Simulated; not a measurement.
# ScAl: what the fields show

Input

```
crystal:
  lattice:
    - [-3.29071463, 0.0, 4.3368114787]
    - [-3.29071463, 0.0, -4.3368114787]
    - [1.645357315, -5.5086346001, 0.0]
  atoms:
    - { symbol: Sc, position: [0.5473245267, 0.2899345529, 0.674518159] }
    - { symbol: Sc, position: [0.0399345529, 0.7973245267, 0.674518159] }
    - { symbol: Sc, position: [0.4560026634, 0.7060026634, 0.3270092612] }
    - { symbol: Sc, position: [0.956738257, 0.206738257, 0.3239544208] }
    - { symbol: Al, position: [0.4100238542, 0.1595805526, 0.1392088138] }
    - { symbol: Al, position: [0.9095805526, 0.6600238542, 0.1392088138] }
    - { symbol: Al, position: [0.583432934, 0.833432934, 0.8610659442] }
    - { symbol: Al, position: [0.0969626592, 0.3469626592, 0.8605164282] }
basis:
  ecutwfc: 420
kpoints:
  mp_grid: { grid: [10, 10, 10] }
hamiltonian:
  xc: pbesol
scf:
  occupations: { method: gaussian, width: 0.15 }
output:
  forces: true
  stress: true
  eigenvalues: true
  write_density: true
  write_potential: true
  elf: true
  volumetric_format: npy
```

Command:

```sh
dft run input.yaml --threads 2 --pin off --max-ram 5120MiB --backend cpu --events-out ev --progress --plain --runs-dir out
```

Below, planes, directions and counts refer to the conventional cell (a = 6.58 Å, b = 8.67 Å, c = 5.75 Å, α = 90.00°, β = 106.63°, γ = 90.00°).

Space group Cm; a cell that goes back to a database of computed crystals (as listed there, or changed since), not necessarily the ambient phase.

All numbers below come from DFT PBEsol, scalar-relativistic, plane waves, PAW.

Core electrons are frozen (PAW), and the valence fields are smoothed inside the atomic spheres.

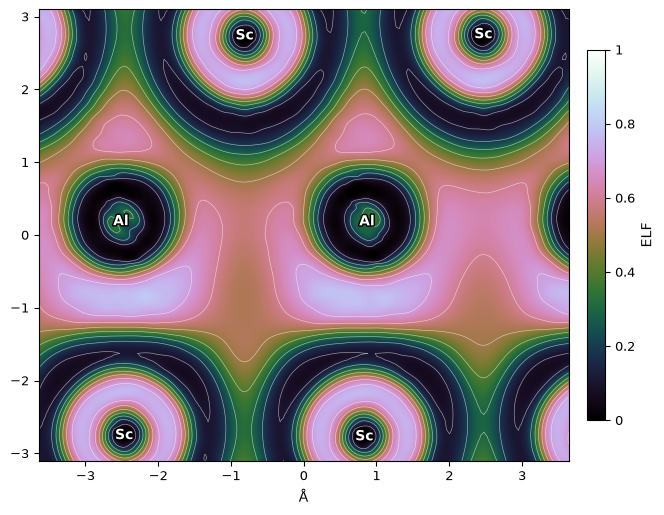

Figure 1. ELF on the (010) plane of the conventional cell.

> Read the bonding off the picture.

The plane passes through Sc and Al nuclei.
Sc–Sc (3.28 Å): the ELF is about 0.30 at the midpoint.
Sc–Al (2.94 Å): the ELF peaks at about 0.75 in the valence shell of Al, 1.1 Å from its nucleus, and is about 0.45 at the midpoint.
Sc–Al (3.02 Å): the ELF peaks at about 0.55 in the valence shell of Al, 1.1 Å from its nucleus, and is about 0.30 at the midpoint: no localised pair shows between them.
The features right at Sc lie inside the PAW spheres, where the map follows smoothed inner orbitals and isn't to be read closely.

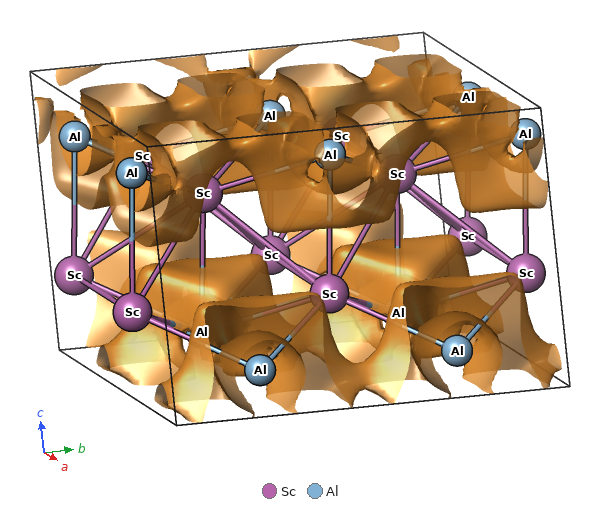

Figure 2. Isosurface of the electron localisation function at 0.6 (orange), seen slightly off an axis. Only the valence region is drawn (cores and ρ < 0.01 e/Å³ removed). Sticks mark near contacts.

> Identify the bonds, lone pairs and shells in this picture.

At this value the surface marks out sheets that run through the cell in two directions, counted in one cell of 16 atoms. Any copies at cell faces, edges or corners count once. Along the contacts the grid gives the following. Al–Al (2.65 Å): the ELF peaks at about 0.80 between the atoms. Sc–Al (2.90 Å): the ELF peaks at about 0.65 in the valence shell of Al, 1.1 Å from its nucleus, and is about 0.35 at the midpoint.

> Does the calculation make it a metal, or give it a gap?

It is gapless in this calculation (a metal or semimetal).

Time and hardware: the PBEsol single point behind this (8 atoms in its input) took 39 s of wall time on 2 threads of Intel Xeon 6975P-C (Granite Rapids), with a peak memory of 1.3 GiB. The host was shared, and the program was a development build.
